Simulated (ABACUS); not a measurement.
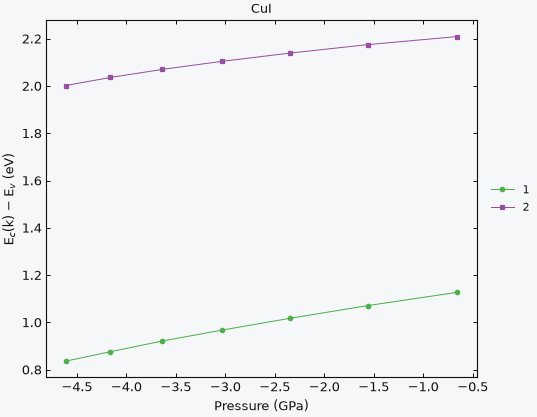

Lowest conduction level at each named k point, counted from the valence-band top at Γ. The curves are numbered.

System: wurtzite CuI, space group P6_3mc (No. 186), 4 atoms in the cell. The cell is scaled at fixed shape and fractional positions. At 28.51 Å³/atom, a = 4.310 Å, c = 7.090 Å (hexagonal axes). ABACUS 3.10.1; PBEsol, PseudoDojo NC SR 0.4.1 PBEsol standard, no spin polarisation, no spin-orbit coupling, 7×7×4 k mesh, 1252 eV cutoff.

Which curve belongs to which k point: A and Γ?

1 is Γ; 2 is A. Γ rises by 0.29 eV and A rises by 0.21 eV.

Which of these conduction levels is lowest, and does that change?

The lowest is the one at Γ, over the whole range, so among these points the gap stays direct.

Spin-orbit coupling is left out, which matters for I. LDA, GGA and most meta-GGA functionals understate gaps. The usual form of CuI is zincblende.

Time and hardware: 7 timed runs behind this (PBEsol equation of state; inputs of 4 atoms) took 31 to 41 s of wall time each (median 32 s), on 4 MPI ranks of Intel Xeon 6975P-C (Granite Rapids). The hosts were shared with other jobs, which can slow a run.
